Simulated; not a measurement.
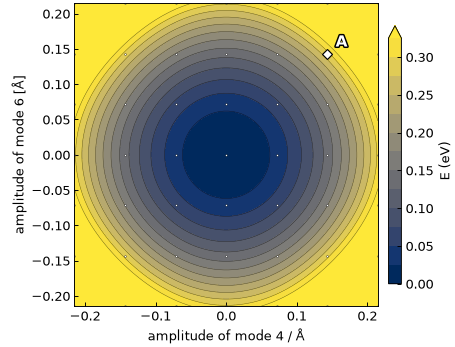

YRh (Pm-3m, No. 221; 2 atoms in the cell). 
- The energy is mapped over two normal modes frozen in (zone-centre modes of the 2-atom cell of this scan).
- First axis: amplitude of mode 4 (146 cm⁻¹), largest displacement. Second axis: amplitude of mode 6 (146 cm⁻¹), largest displacement.
- Nothing is relaxed (the cell and all other modes fixed).
- The scan uses a 7 × 7 grid; 10 points were computed and 39 follow by symmetry.
- Points are written as (first, second).
- Energies: eV per cell, counted from the lowest grid point.
- Computed with DFT PBEsol, scalar-relativistic, plane waves, PAW. Settings: cutoff 420 eV, k-mesh 14×14×14, gaussian smearing 0.15 eV, no spin polarisation.

The picture shows filled contours, dots at the grid points, one colour for all values above the top of the scale, the point A. Between grid points the surface is interpolated.

Q: Is A at rest? If not, where is it pushed?

A: A, at (0.143 Å, 0.143 Å), is not a stationary point. The computed force is 2.2 eV for each Å towards smaller values of the first coordinate and 2.2 eV for each Å towards smaller values of the second coordinate.

The run behind this (2 atoms in its input) needed 4.8 min (wall time) on one thread of Intel Xeon Platinum 8175M (Skylake/Cascade Lake). Command: `dft run input.yaml --threads 1 --pin off --max-ram 2048MiB --backend cpu --events-out ev --progress --plain --runs-dir out`. The host was shared, so the time is rough. The program was a development build.
